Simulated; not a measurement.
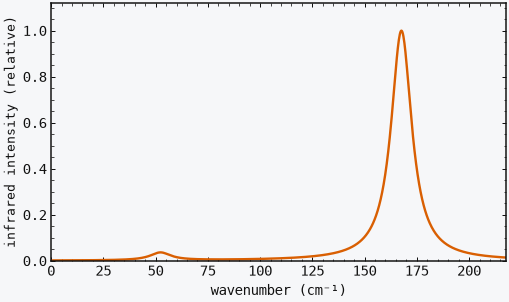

The picture above shows the infrared spectrum of the zone-centre phonons for CsPbF₃, space group Pm-3m (No. 221). Lines are broadened by Lorentzians of 12 cm⁻¹ full width; the spectrum is scaled to its strongest line. These are zero-field (TO) frequencies; inactive modes don't show. Modes with imaginary frequency are left out of the spectrum.

Structure:
```
CELL_PARAMETERS angstrom
4.81485 0.00000 0.00000
0.00000 4.81485 0.00000
0.00000 0.00000 4.81485
ATOMIC_POSITIONS crystal
Cs 0.50000 0.50000 0.50000
Pb 0.00000 0.00000 0.00000
F 0.50000 0.00000 0.00000
F 0.00000 0.50000 0.00000
F 0.00000 0.00000 0.50000
```

Method: perturbation theory at the zone centre of a relaxed insulator, optical modes (intensities summed over a level), dielectric tensors and Born charges, a negative frequency is imaginary, spin-unpolarised plane waves. Level: PBEsol, no spin-orbit coupling.

| setting | value |
| --- | --- |
| periodic directions | 3 |
| potentials | PAW |
| wave cutoff | 420 eV |
| k mesh | 4×4×4 |

Q: Which are the strongest infrared lines?

A: The strongest infrared line is at 167.6 cm⁻¹, and no other reaches 6 % of it.

Note: response not fully shown to be converged on the k mesh.

Time and hardware: the PBEsol phonon run behind this took 50 s of wall time on 2 threads of AMD EPYC 7R13 (Zen 3), with a peak memory of 0.9 GiB. Launch command: `dft run input.yaml --threads 2 --pin off --max-ram 29491MiB --backend cpu --events-out ev --progress --plain --runs-dir out`. The host was shared with other jobs. The program was a development build.
